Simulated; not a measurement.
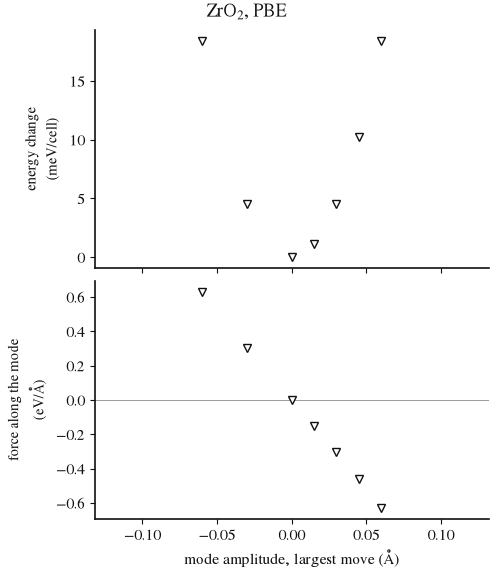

The picture above shows the energy change and force along the mode against mode amplitude for ZrO₂, space group Fm-3m (No. 225).

Starting cell:
```yaml
crystal:
  lattice:
    - [0.00000, 2.53500, 2.53500]
    - [2.53500, 0.00000, 2.53500]
    - [2.53500, 2.53500, 0.00000]
  atoms:
    - { symbol: Zr, position: [0.00000, 0.00000, 0.00000] }
    - { symbol: O, position: [0.25000, 0.25000, 0.25000] }
    - { symbol: O, position: [0.75000, 0.75000, 0.75000] }
```

Displacement pattern for amplitude 1 (x, y, z for each atom, in the order of the cell):
```
atom     x     y      z
 Zr1  0.00  0.00  -0.35
  O2  0.00  0.00   1.00
  O3  0.00  0.00   1.00
```

Calculation: a normal mode of the cell frozen into a crystal at growing amplitude, by plane-wave density functional theory with PAW datasets, free energies less that of the undisturbed cell; scalar-relativistic. Level: PBE, no spin polarisation.

wave cutoff 420 eV; k mesh 8×8×8; occupations Gaussian; smearing width 0.05 eV; k shift (0, 0, 0) (mesh steps); start as given.

The points at mode amplitude −0.09, −0.03, 0.06 and 0.12 follow from computed ones by symmetry.

The points at mode amplitude −0.120 Å, −0.090 Å, 0.075 Å, 0.090 Å, 0.105 Å and 0.120 Å are left out of the plot. What values does the calculation give there?

```csv
"mode amplitude, largest move (Å)",energy change (meV/cell),force along the mode (eV/Å)
-0.120,79.0,1.43
-0.090,42.7,1.00
0.075,29.2,-0.81
0.090,42.7,-1.00
0.105,59.3,-1.21
0.120,79.0,-1.43
```

Keep in mind: reference crystal is not relaxed.

Time and hardware: 9 of the runs behind this (PBE single point; inputs of 3 atoms) needed 0.55 to 1.2 s of wall time each (median 0.62 s), on 1 to 2 threads of AMD EPYC 9R45 (Zen 5) or Intel Xeon at 2.7 GHz. Launch command of the longest: `dft run input.yaml --threads 1 --pin off --max-ram 2560MiB --backend cpu --events-out ev --progress --plain --runs-dir out`. The hosts were shared, and the program was a development build.
